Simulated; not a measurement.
## ThRhSi3: density-of-states calculation

- system: ThRhSi3 (I4mm, 5 atoms in the cell)
- method: DFT PBE+U by linear response, scalar-relativistic, plane waves, PAW, no spin polarisation

The structure derives from a Materials Project entry. It belongs to a series of runs on one base structure; here: U by linear-response.

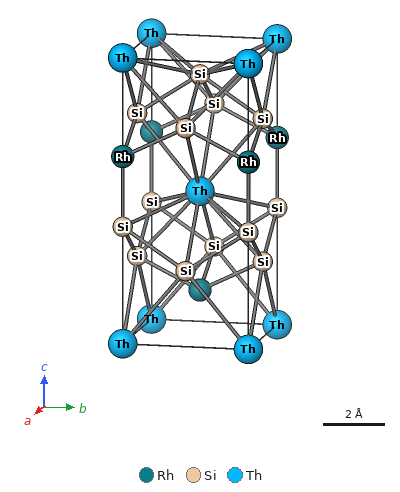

**Figure 1.** The structure as given in the input (ball-and-stick view of the cell 2 times as large as that of the calculation, set on its symmetry axes, seen slightly off an axis).

### Results in brief

```tsv
quantity	value
outcome	converged
space group (tolerance 0.01 Å)	I4mm (107)
electrons treated	41
free energy	−21547.4485 eV
Fermi energy	14.621 eV
gap on the k-point mesh	none (metallic)
pressure	1.00 GPa
largest force (length of the vector)	0.075 eV/Å
hardware	8 threads of Arm Neoverse V2, 24 GiB of memory available, shared host
wall time	33 s (CPU time 4.2 min)
peak memory	1.2 GiB
```

### Remarks

The program warns: the SCF threshold is looser than advised for the printed stress. Spin–orbit coupling is left out, which matters for Th.

### Input
```yaml
crystal:
  lattice:
    - [-2.1394409334, 2.1394409334, 4.8357838428]
    - [2.1394409334, -2.1394409334, 4.8357838428]
    - [2.1394409334, 2.1394409334, -4.8357838428]
  atoms:
    - { symbol: Rh, position: [0.6553715874, 0.6553715874, 0.0] }
    - { symbol: Si, position: [0.4096997738, 0.4096997738, 0.0] }
    - { symbol: Si, position: [0.2642347497, 0.7642347497, 0.5] }
    - { symbol: Si, position: [0.7642347497, 0.2642347497, 0.5] }
    - { symbol: Th, position: [1.000459149, 1.000459149, 0.0] }
basis:
  ecutwfc: 420
  ecutrho_ratio: 4
kpoints:
  mp_grid: { grid: [8, 8, 8] }
hamiltonian:
  xc: pbe
  hubbard:
    sites: [{ species: Th, l: f, u_eff: linear-response }]
    lr: { qmesh: [2, 2, 2] }
scf:
  occupations: { method: gaussian, width: 0.05 }
output:
  forces: true
  stress: true
  eigenvalues: true
  populations: true
  hubbard: { sites: [{ species: Th, l: f }] }
  dos: { projected: true, de: 0.02 }
  write_density: true
  write_potential: true
  elf: true
  volumetric_format: npy
```

Command:
```bash
dft run input.yaml --threads 8 --pin off --max-ram 12288MiB --backend cpu --events-out ev --progress --plain --runs-dir out
```

### What the program printed
```
Warning: output.stress: scf.convergence.dr2_threshold = 1e-7 eV (the SCF's general default) is looser than the 5e-10 eV advised for a printed stress (1e-10 eV for each atom of the cell: 5). What an SCF threshold leaves in a stress goes as its square root, and in the free energy as the threshold itself, and one threshold admits the most on a small cell: of the crystals measured, under no hybrid functional and no lock of the moments, on runs that ended without the residual-converged pass, on stresses that held no estimate of that error, the worst erred by over 100 MPa in a component at 1e-7 eV an atom and by under 5 at 1e-10. Set scf.convergence.dr2_threshold to 5e-10 eV or tighter. The threshold is an SCF's pass mark: one that does not reach it within its budget of iterations ends unconverged, or closes short of it on a stop that the run arms, and scf.convergence.dr2_threshold's page says what that costs each kind of run
Rh: projections on atomic orbitals take those of the free atom [Ar 3d10] 4s2 4p6 4d8 5s1, of charge +0.00 (hamiltonian.pseudopotentials.projection_atoms); the dataset's partial waves leave at most 8.9e-6 of an orbital's norm unspanned inside its sphere
Si: projections on atomic orbitals take those of the free atom [Ne] 3s2 3p2, of charge +0.00 (hamiltonian.pseudopotentials.projection_atoms); the dataset's partial waves leave at most 6.1e-8 of an orbital's norm unspanned inside its sphere
Th: projections on atomic orbitals take those of the free atom [Xe 4f14 5d10] 5f0 6s2 6p6 6d2 7s2, of charge +0.00 (hamiltonian.pseudopotentials.projection_atoms); the dataset's partial waves leave at most 9.8e-5 of an orbital's norm unspanned inside its sphere
Engine: dft, aarch64-unknown-linux-gnu
Pseudopotentials: kind: paw
Pseudopotential: Rh, paw, valence charge 17, recommended cutoff 420 eV (normal), Rh.paw
Pseudopotential: Si, paw, valence charge 4, recommended cutoff 420 eV (normal), Si.paw
Pseudopotential: Th, paw, valence charge 12, recommended cutoff 420 eV (normal), Th.paw
Functional definition: PBE
  parameter kappa = 0.804
  parameter beta = 0.06672455060314922
  exchange = pbe_x(kappa = kappa, mu = beta*pi^2/3)
  correlation = pbe_c(beta = beta)
davidson cushion auto → on  (block headroom 5 < Hubbard manifold empty extent 7; pin scf.eigensolver.cushion to override)
LR-U cycle 1: input U_eff = [0.000] eV
Crystal: 5 atoms, lattice volume = 88.538 Å³
Basis set: ecut = 420 eV, 1737 PW (Γ), exchange–correlation on 80×80×80 points (8 copies of the dense FFT grid, shifted against one another)
Bands: 26, of which v1, the nominal top of the filled ones, is band 21 counted from 1 (20 counted from 0)
Symmetry: 8 space group operations
Space group: I4mm (ITA 107), of the structure as read, at distance tolerance 4.5e-5 Å
k-points: 59 of 512 (time reversal used)
Non-local potential: Rh, projectors of the file, l = 0: 3, l = 1: 2, l = 2: 2, l = 3: 1
Non-local potential: Si, projectors of the file, l = 0: 2, l = 1: 2, l = 2: 2
Non-local potential: Th, projectors of the file, l = 0: 3, l = 1: 2, l = 2: 2, l = 3: 3
PAW form: soft (Blöchl's): semilocal exchange-correlation on the pseudo side does not see the compensation charge
PAW one-centre angular grid: Rh, 590 points (default); XC on 64 Gauss nodes
PAW one-centre angular grid: Si, 110 points (default); XC on 64 Gauss nodes
PAW one-centre angular grid: Th, 590 points (default); XC on 64 Gauss nodes
Initial density: superposition of atomic densities (chi_scale 0.1, normalization cell, long waves kept (reshape's long-wave potential 0.00 eV rms))
Initial wavefunctions: pseudopotential atomic-orbital guess
Functional: x = pbe(κ = 0.804, μ = 0.2195149727645171), c = pbe(β = 0.06672455060314922)
SCF iter   1: F=—  HF=-21553.785644 eV  |F-HF|=—  |Δ(HF+E_count)|=         —  Δρ=1.85e-1  dr2=5.68e1  ethr=1.00e-1  ⟨swp⟩=3.5  Hψ=5186  notcnv=0
preconditioner: auto → Kerker (q_TF=auto, 2.400 Å⁻¹)  [metal: Δε(μ)=0.007 eV  Ē_g=7.953 eV  σ=0.050 eV  W_gap=0.08  n_scr=14 (ndim 8)  ℏωp=22.0 eV  f_vac=0.000  D(μ)=4.59/eV (n_scr^D=36)]
SCF iter   2: F=—  HF=-21549.772016 eV  |F-HF|=—  |Δ(HF+E_count)|=    4.01e0  Δρ=9.80e-2  dr2=1.23e1  ethr=1.00e-1  ⟨swp⟩=4.0  Hψ=4285  notcnv=0
SCF iter   3: F=—  HF=-21548.140974 eV  |F-HF|=—  |Δ(HF+E_count)|=    1.63e0  Δρ=3.05e-2  dr2=1.36e0  ethr=3.01e-2  ⟨swp⟩=2.5  Hψ=3474  notcnv=0
SCF iter   4: F=—  HF=-21548.139109 eV  |F-HF|=—  |Δ(HF+E_count)|=   1.86e-3  Δρ=1.67e-2  dr2=4.37e-1  ethr=3.31e-3  ⟨swp⟩=4.4  Hψ=4583  notcnv=0
SCF iter   5: F=—  HF=-21548.098210 eV  |F-HF|=—  |Δ(HF+E_count)|=   4.09e-2  Δρ=7.95e-3  dr2=1.23e-1  ethr=1.07e-3  ⟨swp⟩=2.1  Hψ=3430  notcnv=0
SCF iter   6: F=—  HF=-21548.089107 eV  |F-HF|=—  |Δ(HF+E_count)|=   9.10e-3  Δρ=3.62e-3  dr2=2.80e-2  ethr=2.99e-4  ⟨swp⟩=2.5  Hψ=3477  notcnv=0
SCF iter   7: F=—  HF=-21548.087513 eV  |F-HF|=—  |Δ(HF+E_count)|=   1.59e-3  Δρ=1.33e-3  dr2=4.08e-3  ethr=6.83e-5  ⟨swp⟩=3.9  Hψ=3921  notcnv=0
SCF iter   8: F=—  HF=-21548.087404 eV  |F-HF|=—  |Δ(HF+E_count)|=   1.09e-4  Δρ=8.38e-4  dr2=1.54e-3  ethr=9.94e-6  ⟨swp⟩=3.7  Hψ=3416  notcnv=0
iter 9 solved again at ethr=4.84e-8 eV; its pass at ethr=3.75e-6 eV (dr2=1.98e-5 eV) is discarded
SCF iter   9: F=—  HF=-21548.087268 eV  |F-HF|=—  |Δ(HF+E_count)|=   1.36e-4  Δρ=1.30e-4  dr2=9.50e-6  ethr=4.84e-8  ⟨swp⟩=4.9  Hψ=8655  notcnv=0
eigensolver tolerance schedule: the retry pair's looser diagonalisation over-reported the residual by 1.09 of it (diagonalisation noise at 1.12 of the residual, at the tolerance the schedule requests for it); recorded, not acted on — ethr = c·dr2/N_el stays at c = 1.0e-1
SCF iter  10: F=—  HF=-21548.087267 eV  |F-HF|=—  |Δ(HF+E_count)|=   1.09e-6  Δρ=5.74e-5  dr2=2.69e-6  ethr=2.32e-8  ⟨swp⟩=2.1  Hψ=3101  notcnv=0
SCF iter  11: F=—  HF=-21548.087266 eV  |F-HF|=—  |Δ(HF+E_count)|=   1.76e-7  Δρ=3.24e-5  dr2=9.19e-7  ethr=6.56e-9  ⟨swp⟩=3.9  Hψ=3839  notcnv=0
SCF iter  12: F=—  HF=-21548.087266 eV  |F-HF|=—  |Δ(HF+E_count)|=   1.03e-7  Δρ=1.33e-5  dr2=1.59e-7  ethr=2.24e-9  ⟨swp⟩=2.0  Hψ=3100  notcnv=0
SCF iter  13: F=—  HF=-21548.087266 eV  |F-HF|=—  |Δ(HF+E_count)|=   1.51e-8  Δρ=2.40e-6  dr2=2.32e-9  ethr=3.87e-10  ⟨swp⟩=3.5  Hψ=3508  notcnv=0
SCF iter  14: F=—  HF=-21548.087266 eV  |F-HF|=—  |Δ(HF+E_count)|=   1.14e-9  Δρ=4.06e-7  dr2=9.46e-11  ethr=5.66e-12  ⟨swp⟩=4.4  Hψ=4995  notcnv=0
SCF iter  15: F=—  HF=-21548.087266 eV  |F-HF|=—  |Δ(HF+E_count)|=  1.09e-11  Δρ=1.34e-7  dr2=1.22e-11  ethr=1.00e-12  ⟨swp⟩=2.1  Hψ=3105  notcnv=0
SCF iter  16: F=-21548.087266 eV  HF=-21548.087266 eV  |F-HF|=7.28e-12  |Δ(HF+E_count)|=    0.00e0  Δρ=3.85e-8  dr2=1.60e-12  ethr=1.00e-12  ⟨swp⟩=2.0  Hψ=3098  notcnv=0
SCF 1 converged in 16 iterations: F = -21548.087266 eV  dr2 = 1.60e-12
  greatest PAW one-centre occupation: 1.000 electrons in one spin orbital (limit 2), on the Rh atom at site 0 (counted from 0), in its partial waves of l = 0
LR-U reference ψ shed before the perturbed-orbit SCFs — 0.04 GiB of wavefunction and exchange-operator storage released
NSCF: frozen V_eff on 59 k-points
NSCF: frozen V_eff on 300 k-points
DFPT response loops at q = (0, -0.5, 0) (fractional): preconditioner auto → Kerker (q_TF=auto, 2.400 Å⁻¹) (partly filled bands, converged f_vac=0.000); β = 1.00, the filter's whole step (`scf.mixing.beta` (0.50) is not read by the response loops under this deck's `scf.mixing.preconditioner`; to damp them name `kerker` or `kerker_dos`, under which they read `scf.mixing.beta`, and type it under 1.00, their step now; both keys bind the ground state too); Broyden in place of MSR1
NSCF: frozen V_eff on 190 k-points
DFPT response loops at q = (0, 0, -0.5) (fractional): mixed as the last ones told, above
NSCF: frozen V_eff on 59 k-points
DFPT response loops at q = (0, 0, 0) (fractional): mixed as the last ones told, above
NSCF: frozen V_eff on 118 k-points
DFPT response loops at q = (-0.5, -0.5, -0.5) (fractional): mixed as the last ones told, above
LR-U cycle 1: largest |computed − input| of the U and V asked for = 2.2761 eV
LR-U result after 1 cycle(s), on the 2×2×2 q mesh at shift [0, 0, 0]:
  orbit [4]: n₀ = 0.6822, χ₀ = -0.3626 eV⁻¹, χ = -0.1984 eV⁻¹, U = 2.276 eV (written back: yes)
  q = [0.0000, 0.0000, 0.0000], weight 0.1250: sites [4] shifted on 59 pairs of k-points with 26 bands, 5 passes, the loops' stops and last bands leave some 1.0e-4 eV⁻¹ in χ
  q = [0.0000, 0.0000, -0.5000], weight 0.2500: sites [4] shifted on 95 pairs of k-points with 26 bands, 5 passes, the loops' stops and last bands leave some 1.1e-4 eV⁻¹ in χ
  q = [0.0000, -0.5000, 0.0000], weight 0.5000: sites [4] shifted on 150 pairs of k-points with 26 bands, 5 passes, the loops' stops and last bands leave some 1.1e-4 eV⁻¹ in χ
  q = [-0.5000, -0.5000, -0.5000], weight 0.1250: sites [4] shifted on 59 pairs of k-points with 26 bands, 5 passes, the loops' stops and last bands leave some 1.7e-4 eV⁻¹ in χ
SCF iter   1: F=—  HF=-21552.839596 eV  |F-HF|=—  |Δ(HF+E_count)|=         —  Δρ=1.74e-1  dr2=4.77e1  ethr=3.10e-3  ⟨swp⟩=5.4  Hψ=6664  notcnv=0
preconditioner: auto → Kerker (q_TF=auto, 2.400 Å⁻¹)  [metal: Δε(μ)=0.013 eV  Ē_g=8.585 eV  σ=0.050 eV  W_gap=0.14  n_scr=14 (ndim 8)  ℏωp=22.0 eV  f_vac=0.000  D(μ)=3.71/eV (n_scr^D=32)]
SCF iter   2: F=—  HF=-21548.787263 eV  |F-HF|=—  |Δ(HF+E_count)|=    4.05e0  Δρ=8.90e-2  dr2=9.82e0  ethr=3.10e-3  ⟨swp⟩=4.5  Hψ=4766  notcnv=0  defer=57
SCF iter   3: F=—  HF=-21547.522471 eV  |F-HF|=—  |Δ(HF+E_count)|=    1.26e0  Δρ=2.33e-2  dr2=6.50e-1  ethr=3.10e-3  ⟨swp⟩=3.2  Hψ=3620  notcnv=0  defer=74
SCF iter   4: F=—  HF=-21547.474484 eV  |F-HF|=—  |Δ(HF+E_count)|=   4.80e-2  Δρ=1.07e-2  dr2=1.89e-1  ethr=1.59e-3  ⟨swp⟩=3.5  Hψ=3008  notcnv=0  defer=72
SCF iter   5: F=—  HF=-21547.453491 eV  |F-HF|=—  |Δ(HF+E_count)|=   2.10e-2  Δρ=4.73e-3  dr2=4.24e-2  ethr=4.60e-4  ⟨swp⟩=2.1  Hψ=1877  notcnv=0  defer=71
SCF iter   6: F=—  HF=-21547.448928 eV  |F-HF|=—  |Δ(HF+E_count)|=   4.56e-3  Δρ=1.33e-3  dr2=3.92e-3  ethr=1.03e-4  ⟨swp⟩=2.0  Hψ=1814  notcnv=0  defer=71
SCF iter   7: F=—  HF=-21547.448508 eV  |F-HF|=—  |Δ(HF+E_count)|=   4.19e-4  Δρ=2.70e-4  dr2=1.84e-4  ethr=9.56e-6  ⟨swp⟩=2.1  Hψ=1857  notcnv=0  defer=71
SCF iter   8: F=—  HF=-21547.448487 eV  |F-HF|=—  |Δ(HF+E_count)|=   2.10e-5  Δρ=1.10e-4  dr2=2.67e-5  ethr=4.49e-7  ⟨swp⟩=1.7  Hψ=1699  notcnv=0  defer=71
SCF iter   9: F=—  HF=-21547.448481 eV  |F-HF|=—  |Δ(HF+E_count)|=   5.79e-6  Δρ=2.45e-5  dr2=1.53e-6  ethr=6.52e-8  ⟨swp⟩=2.1  Hψ=1858  notcnv=0  defer=71
SCF iter  10: F=-21547.448481 eV  HF=-21547.448481 eV  |F-HF|=1.39e-8  |Δ(HF+E_count)|=   2.04e-7  Δρ=3.73e-6  dr2=1.75e-8  ethr=2.44e-10  ⟨swp⟩=15.6  Hψ=13164  notcnv=0
SCF 2 converged in 10 iterations: F = -21547.448481 eV  dr2 = 1.75e-8
SCF converged after 10 iterations
Free energy (F): -21547.448481 eV
Harris-Foulkes:  -21547.448481 eV  (|F-HF|=1.39e-8)
Internal energy: -21547.445052 eV  (E = F + TS)
E sigma→0 (E₀):  -21547.446767 eV
Entropy (-TS):   -0.003429 eV (-0.686 meV/atom)
Fermi energy:    14.621442 eV
--- Per-component energies (eV) ---
  E_band       = -142.319637
  E_kinetic    = 926.989864
  E_local      = -3049.888358  (includes V_loc(G=0)·N_el)
  E_nonlocal   = 584.915440
  E_hartree    = 1160.893728
  E_xc         = -781.714579
  E_vxc        = -603.576788  (∫ρ·V_xc dr)
  E_hubbard    = 0.546143  (on-site DFT+U / exact-exchange correction)
  E_vhub       = 0.524186  (the Hubbard potential's part of the band-sum identity)
  E_paw        = -17171.890671  (= ΣΔE_a)
  E_vpaw       = -323.079826  (= ΣTr[D̂ρ^β])
  E_aug_tail   = 0.000925  (compensation charges beyond the density's cutoff)
  E_ewald      = -3217.297545
  E_smearing   = -0.003429  (= −TS)
  E_closure    = 0.000000  (closes the sum)
  Σ components = -21547.448481   (vs F -21547.448481, Δ=0.00e0)
--- Forces (eV/Å), atoms counted from 1 ---
  atom   1  Rh     0.00000000     0.00000000    -0.02138746
  atom   2  Si    -0.00000000    -0.00000000    -0.05916071
  atom   3  Si    -0.00000000    -0.00000000     0.00282018
  atom   4  Si     0.00000000     0.00000000     0.00282018
  atom   5  Th     0.00000000     0.00000000     0.07495144
  max |Σ_I F_I| component: 4.36e-5 eV/Å
--- Stress (GPa, compression-positive) ---
        0.995408       0.000000      -0.000000
        0.000000       0.995408       0.000000
       -0.000000       0.000000       1.007769
  P = ⅓ Tr σ = 0.9995 GPa (9.995 kbar)
--- Band table (eV; the first three rows and the last of 59) ---
  k-point 0: bands = ["-64.3158", "-32.2678", "-32.2457", "-32.2457", "-25.6106", "-3.6571", "-3.4132", "-3.4132", "2.5118", "7.8480", "7.9395", "9.1914", "9.1914", "10.6113", "10.6138", "11.2752", "11.7200", "12.4863", "12.4863", "14.3191", "14.3191", "15.2810", "15.5422", "16.3058", "16.8627", "16.8627"]
  k-point 1: bands = ["-64.3158", "-32.2677", "-32.2460", "-32.2460", "-25.6080", "-3.6465", "-3.4781", "-3.4573", "2.8221", "7.3294", "7.8009", "8.9474", "9.4873", "10.9446", "11.2131", "11.2651", "11.5313", "12.5958", "12.6459", "13.0881", "14.0077", "15.4725", "15.9981", "16.5926", "16.7065", "16.7597"]
  k-point 2: bands = ["-64.3158", "-32.2674", "-32.2468", "-32.2467", "-25.6021", "-3.6396", "-3.5872", "-3.5612", "3.6145", "6.5049", "7.4468", "9.1008", "10.0028", "10.3623", "10.7657", "11.4002", "11.9329", "12.1588", "12.6150", "13.1079", "14.5565", "15.8048", "16.4955", "16.5315", "16.6547", "16.6724"]
  k-point 58: bands = ["-64.3162", "-32.2678", "-32.2456", "-32.2456", "-25.6094", "-3.8049", "-3.4201", "-3.4201", "3.5817", "6.3591", "7.5124", "9.7105", "9.7105", "9.7664", "11.3679", "11.7366", "11.7366", "11.8687", "13.7005", "14.6768", "14.6768", "15.5258", "15.7002", "16.0000", "16.5634", "16.8234"]
Occupation matrices written to [file]
--- Löwdin populations: 5 sites ---
  site symbol       q [e]
     0     Rh     16.8438
     1     Si      4.0363
     2     Si      3.9605
     3     Si      3.9605
     4     Th     11.8649
  spilling = 0.008148 (of n_electrons = 41.000000)
--- Occupation matrices: 1 shell (run DFT+U table (all-electron-ortho-atomic); ε = 1.96e-4) ---
  Th4 f_5F: site group C4v (4mm)
  Th4 f_5F -      Tr n = 0.2496  λ = 0.020 0.020 0.040 0.041 0.041 0.043 0.045  [2× xz2 0.43 E(1.00) | z(x2-y2) 1.00 B1(1.00) | 2× x(x2-3y2) 0.43 E(1.00) | z3 1.00 A1(1.00) | xyz 1.00 B2(1.00)]
  Tr n, λ and their labels are of the run-group-symmetrised matrices; stabiliser: 16 of 16 elements of G0×{1,Θ} (closed), max defect 1.5e-16 at τ = 4.2e-5
```

### File populations.tsv
```
# site	symbol	l	j	q
# orbitals = lowdin
# n_electrons = 41.000000
# spilling = 0.008148
# projection_atom_Rh: [Ar 3d10] 4s2 4p6 4d8 5s1
# projection_atom_Si: [Ne] 3s2 3p2
# projection_atom_Th: [Xe 4f14 5d10] 5f0 6s2 6p6 6d2 7s2
0	Rh	0_4S	-	1.977323
0	Rh	0_5S	-	0.499032
0	Rh	1_4P	-	5.984772
0	Rh	2_4D	-	8.382680
1	Si	0_3S	-	1.226461
1	Si	1_3P	-	2.809857
2	Si	0_3S	-	1.282235
2	Si	1_3P	-	2.678238
3	Si	0_3S	-	1.282235
3	Si	1_3P	-	2.678238
4	Th	0_6S	-	1.924480
4	Th	0_7S	-	0.490687
4	Th	1_6P	-	5.952315
4	Th	2_6D	-	2.994482
4	Th	3_5F	-	0.502917
```

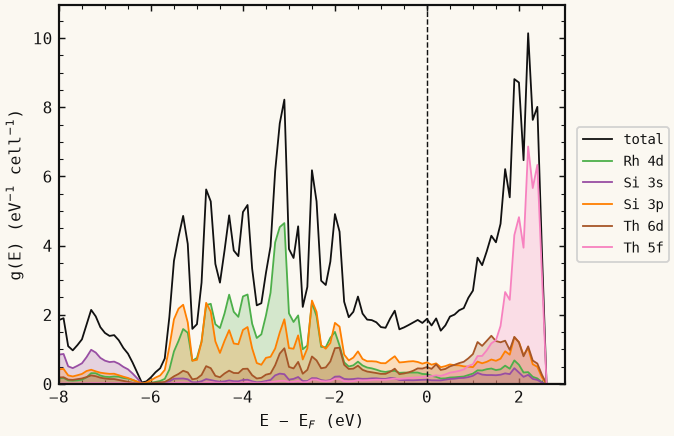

**Figure 2.** Density of states (projected on Löwdin-orthogonalised atomic shells), with energies from the Fermi level. There are states at the Fermi level: a metal at this level of theory.

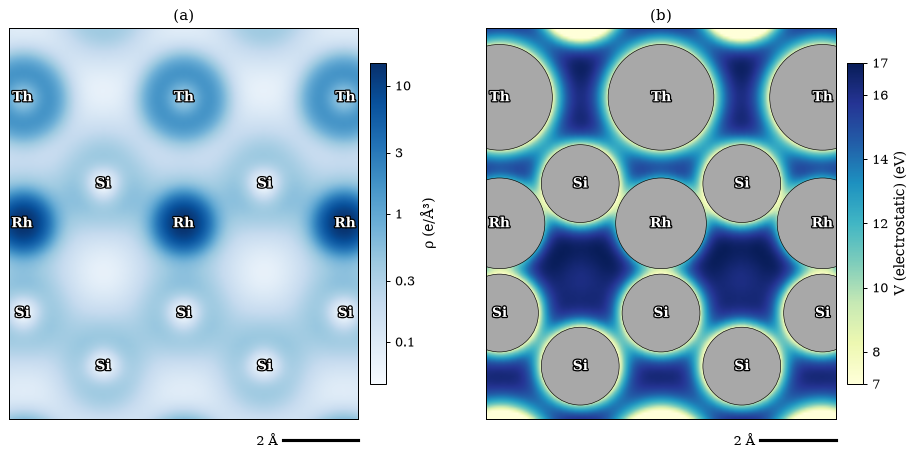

**Figure 3.** (a) valence charge density (pseudo); (b) electrostatic potential (local pseudopotential plus Hartree) felt by an electron on the (100) plane of the conventional cell. Grey discs, where drawn, cover atomic cores. The section cuts through Rh, Si and Th sites. Si–Rh (2.38 Å): ρ is about 0.56 e/Å³ halfway. Si–Si (2.56 Å): the density is about 0.38 e/Å³ at the midpoint, a local maximum along the line. Th–Si (3.13 Å): ρ at the midpoint is about 0.21 e/Å³. Away from the nuclei the density in this plane falls to 0.07 e/Å³ at its lowest. Outside the cores the potential energy rises away from the atoms and is highest about 1.8 Å from the nearest atoms; outside the discs it spans about 10 eV, and its zero is arbitrary. The fields are those of the smooth PAW valence density.
